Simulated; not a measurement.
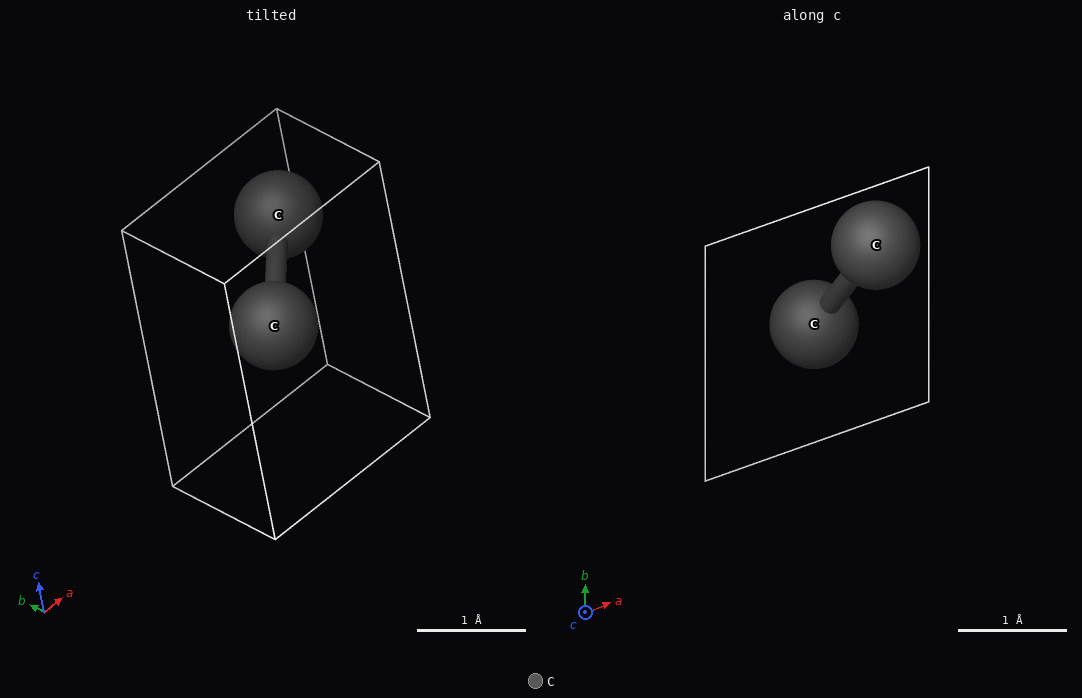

This ball-and-stick model is shown slightly off an axis and along the c axis. The wireframe shows the simulation cell.

This input was run:
```yaml
crystal:
  lattice:
    - [-0.01132459, 1.805086144, 1.806298856]
    - [1.780439556, 0.000552854, 1.794421412]
    - [1.77992237, 1.792691514, 0.00107004]
  atoms:
    - { symbol: C, position: [0.4872070203, 0.5027279354, 0.4994981496] }
    - { symbol: C, position: [0.7627929797, 0.7472720646, 0.7505018504] }
basis:
  ecutwfc: 420
kpoints:
  mp_grid: { grid: [12, 12, 12] }
hamiltonian:
  xc: pbesol
scf:
  occupations: { method: gaussian, width: 0.02 }
output:
  forces: true
  stress: true
  eigenvalues: true
```

Setup: DFT PBEsol, scalar-relativistic, plane waves, PAW; plane-wave cutoff 420 eV, k-grid 12×12×12, Gaussian smearing of 0.02 eV, no spin polarisation.

Metal or not?

A semiconductor at this level, with a gap of 2.92 eV on the k-mesh (the true edges may lie between mesh points, so the gap can be somewhat smaller).

State the hydrostatic pressure.

The computed pressure is -11.9 GPa (stretched: it would shrink). The stress isn't hydrostatic: its largest component is 14.4 GPa in size.

Its origin is a structure as deposited in the Crystallography Open Database. The cell was then strained or its atoms displaced on purpose. A calculation with the program used it as input.

At this level of theory the cell isn't at rest (stretched, at -12 GPa and force components up to 1.7 eV/Å), so its distances can differ from those at equilibrium, the more so the softer the solid.

Run time: the PBEsol single point behind this (2 atoms in its input) needed 4.5 s (wall time) on one thread (processor not recorded). The program was a development build.
